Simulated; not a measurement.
```yaml
crystal:
  lattice:
    - [3.96718, 0.00000, 0.00000]
    - [-1.98359, 3.43568, 0.00000]
    - [0.00000, 0.00000, 6.97441]
  atoms:
    - { symbol: Ge, position: [0.66667, 0.33333, 0.07293] }
    - { symbol: Ge, position: [0.33333, 0.66667, 0.57293] }
    - { symbol: Ge, position: [0.66667, 0.33333, 0.42707] }
    - { symbol: Ge, position: [0.33333, 0.66667, 0.92707] }
    - { symbol: H, position: [0.00000, 0.00000, 0.25000] }
    - { symbol: H, position: [0.00000, 0.00000, 0.75000] }
```

Space group P6₃/mmc; a cell that goes back to a database of computed crystals (as listed there, or changed since), not necessarily the ambient phase.

The calculation used an electronic-structure code, DFT PBE, scalar-relativistic, plane waves, PAW.

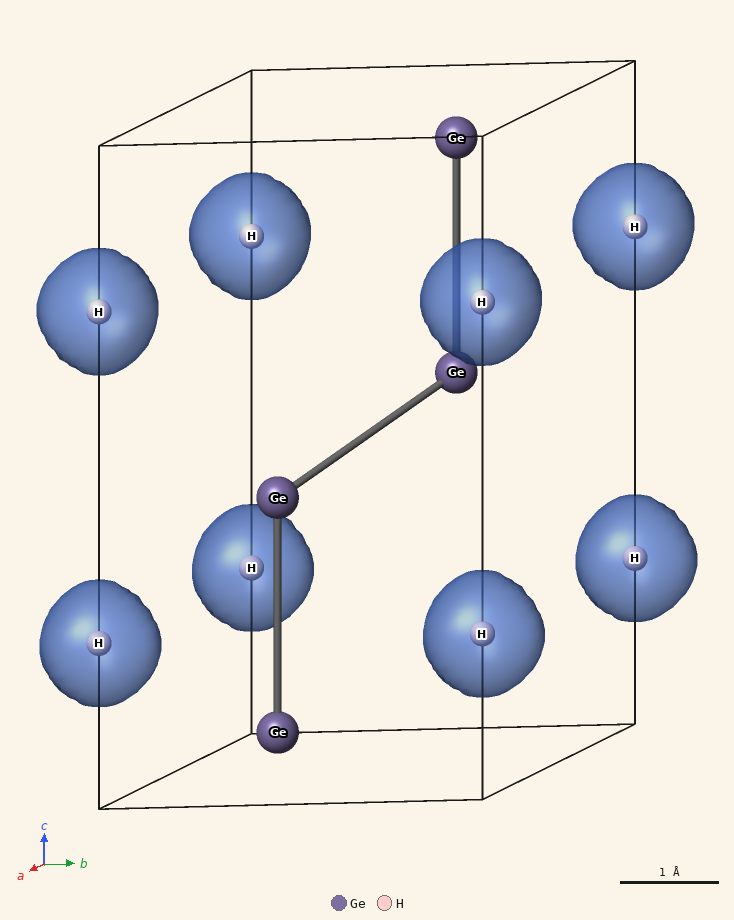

Ge$_{2}$H. Isosurface of the ELF at 0.9 (blue), seen slightly off an axis. Only the valence region is drawn (cores and ρ < 0.01 e/Å³ removed). Sticks mark near contacts.

Core electrons are frozen (PAW), and the valence fields are smoothed inside the atomic spheres.

Describe the localisation domains.

Answer. The surface consists of two regions around hydrogen nuclei, counted in one cell of 6 atoms. Regions shared between cells count once.

Values along some short contacts:
Ge–Ge (2.47 Å): the ELF peaks at about 0.75 between the atoms. Ge–H (2.60 Å): the ELF climbs to about 1 towards the hydrogen.

Does the calculation give a band gap?

Answer. It is metallic or semimetallic at this level of theory: no gap opens.

Time and hardware: the PBE cell relaxation behind this (6 atoms in its input) took 21 s (wall time) on 2 threads of Arm Neoverse V1, with a peak memory of 0.46 GiB. The command was `dft run input.yaml --threads 2 --pin off --max-ram 5120MiB --backend cpu --events-out ev --progress --plain --runs-dir out`. The host was shared, and the program was a development build.
